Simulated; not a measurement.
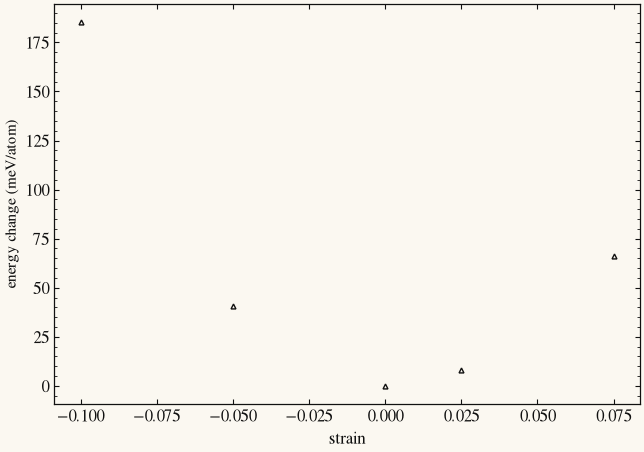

Caption: Energy change against strain for MoS₂, space group P-3m1 (No. 164).

The energy rises on both sides of the starting structure, which is therefore the lowest of these points. The energy change is 185 meV/atom at strain −0.100 and 66 meV/atom at 0.075; the lowest computed point is at strain 0.000 (0 meV/atom), and no other minimum shows.

Computed with an electronic-structure code: homogeneous strain of a crystal along one Voigt pattern with engineering shear, fractional coordinates fixed, by plane-wave density functional theory with PAW datasets, free energies less that of the undisturbed cell; scalar-relativistic. Level: PBEsol, no spin polarisation.

wave cutoff 420 eV; k mesh 18×18×8; occupations Gaussian; smearing width 0.15 eV; k shift (0, 0, 0) (mesh steps); start relaxed; strain pattern (0, 1, 0, 0, 0, 0) (xx yy zz yz xz xy with engineering shear).

Structure:
```yaml
crystal:
  lattice:
    - [3.14118, 0.00000, 0.00000]
    - [-1.57059, 2.72035, 0.00000]
    - [0.00000, 0.00000, 6.12471]
  atoms:
    - { symbol: Mo, position: [0.00000, 0.00000, 0.50000] }
    - { symbol: S, position: [0.33333, 0.66667, 0.24106] }
    - { symbol: S, position: [0.66667, 0.33333, 0.75894] }
```

Cost: 5 of the runs behind this (PBEsol single point; inputs of 3 atoms) needed 12 to 42 s of wall time each (median 30 s), on one thread of Arm Neoverse V1. Launch command: `dft run input.yaml --threads 1 --pin off --max-ram 2560MiB --backend cpu --events-out ev --progress --plain --runs-dir out`. The hosts were shared, so the times are rough. The program was a development build.
